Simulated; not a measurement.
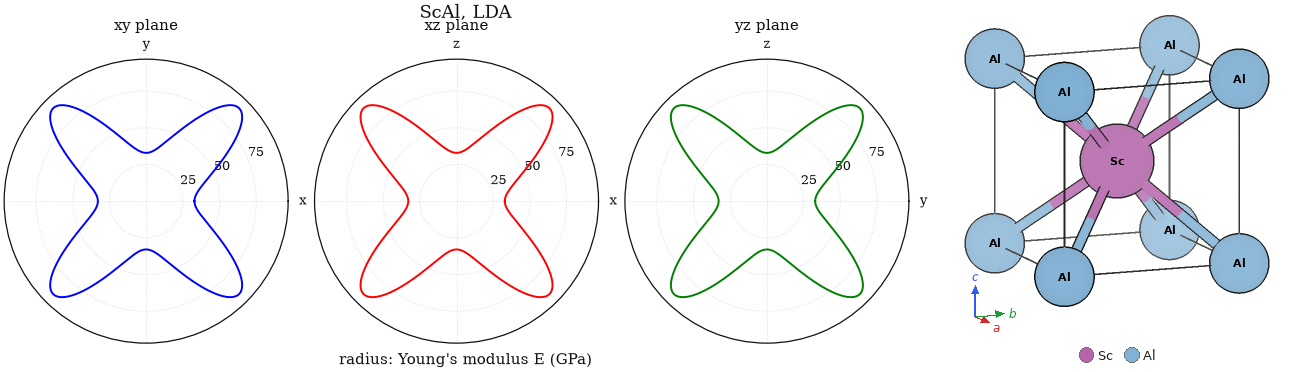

The picture above shows the Young's modulus as a function of direction in the xy, xz and yz planes for ScAl, space group Pm-3m (No. 221). The cell is drawn beside the plot.

Starting cell:
```xyz
2
Lattice="3.3104 0.0000 0.0000 0.0000 3.3104 0.0000 0.0000 0.0000 3.3104" Properties=species:S:1:pos:R:3 pbc="T T T"
Sc    1.6552    1.6552    1.6552
Al    0.0000    0.0000    0.0000
```

How it was computed, with an electronic-structure code: elastic stress-strain coefficients at zero temperature from small strains of the given cell, Voigt order xx yy zz yz xz xy, Cartesian axes of the cell vectors; plane waves with PAW datasets, Γ-centred k mesh. Level: LDA, no spin polarisation.

- wave cutoff: 420 eV
- k mesh: 12×12×12
- occupations: Fermi–Dirac
- smearing width: 0.15 eV
- ions: relaxed
- strain amplitude: 0.005

This calculation gives: bulk modulus 85.5 GPa, shear modulus 43.4 GPa, least Young's modulus over all directions 32.9 GPa and largest 210.4 GPa.

Now the level changes from LDA to PBEsol, and the cell is that level's own (18.76 against 18.14 Å³/atom). Predict the effect.

The bulk modulus falls from 85.5 to 80.1 GPa (−6.3 %), the shear modulus falls from 43.4 to 41.2 GPa (−5.1 %), the least Young's modulus over all directions falls from 32.9 to 31.0 GPa (−5.8 %) and the largest falls from 210.4 to 199.4 GPa (−5.2 %).

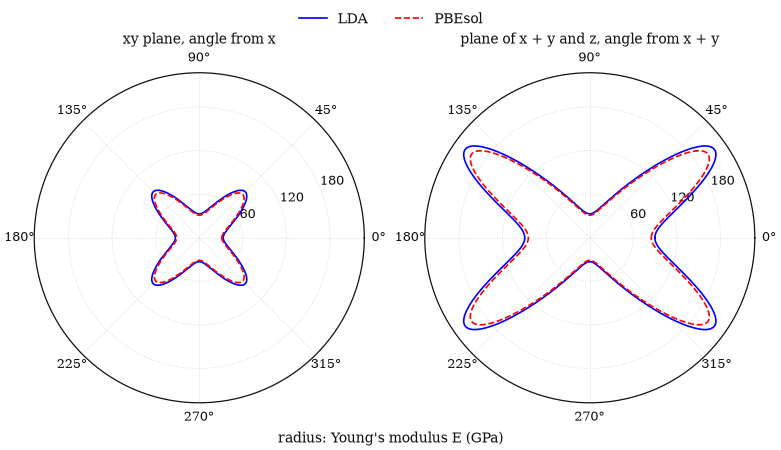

The two results together.

For both, limits of the calculation: metal sensitive to the k mesh.

Wall times with 2 atoms in the input: LDA elastic-constant run, 38 s; PBEsol elastic-constant run, 51 s. They ran on one thread of Intel Xeon at 2.7 GHz. Launch command: `dft run input.yaml --threads 1 --pin off --max-ram 3072MiB --backend cpu --events-out ev --progress --plain --runs-dir out`. Each time covers all that its run computed. The hosts were shared, so the times are rough. The program was a development build.
